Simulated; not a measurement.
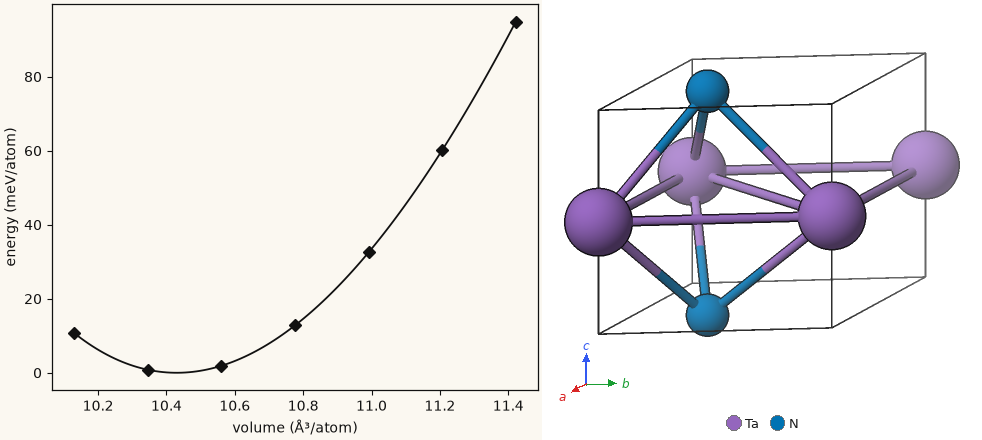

The plot gives the computed energy against volume for TaN, space group P-6m2 (No. 187). The conventional cell is drawn beside the plot.

Structure:
```
CELL_PARAMETERS angstrom
2.93800 0.00000 0.00000
-1.46900 2.54438 0.00000
0.00000 0.00000 2.88300
ATOMIC_POSITIONS crystal
Ta 0.00000 0.00000 0.50000
N 0.66667 0.33333 0.00000
```

Calculation: all-electron LAPW DFT, no spin polarisation; energies at scaled volumes of the given cell, shape and fractions fixed, counted from the fit's minimum, third-order Birch-Murnaghan fit. Level: LDA.

```tsv
setting	value
k mesh	10×10×9
occupations	Fermi–Dirac
smearing width	0.05 eV
potentials	all electron LAPW, scalar relativistic
program settings	basis error eV/atom 0.001
```

This calculation gives: equilibrium volume 10.43 Å³/atom and bulk modulus 378 GPa.

Now the level changes from LDA to PBEsol. How do these quantities change?

The equilibrium volume rises from 10.43 to 10.63 Å³/atom (+1.9 %) and the bulk modulus falls from 378 to 360 GPa (−4.8 %).

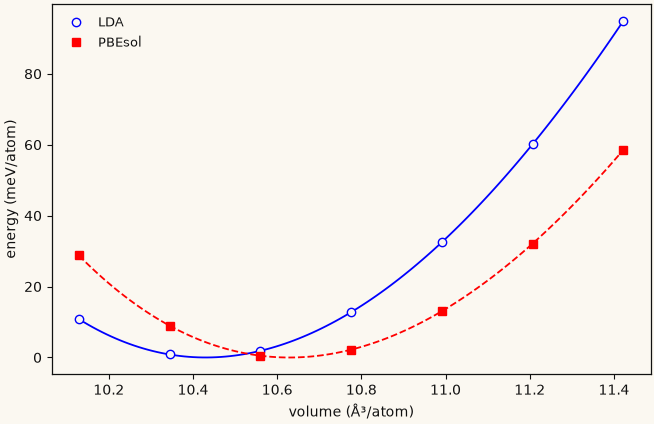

The two results together.

For both, limits of the calculation: the atomic fractions, and in a volume scan the shape, are frozen while scaling, which makes layered, chain and framework solids too stiff.

V0 and the bulk modulus come from third-order Birch–Murnaghan fits.

Wall time of the runs with 2 atoms in the input: LDA equation of state, 2.6 min; PBEsol equation of state, 3.5 min. They ran on one thread of AMD EPYC 7R13 (Zen 3). This isn't a like-for-like benchmark. The hosts were shared, so the times are rough. The program was a development build.
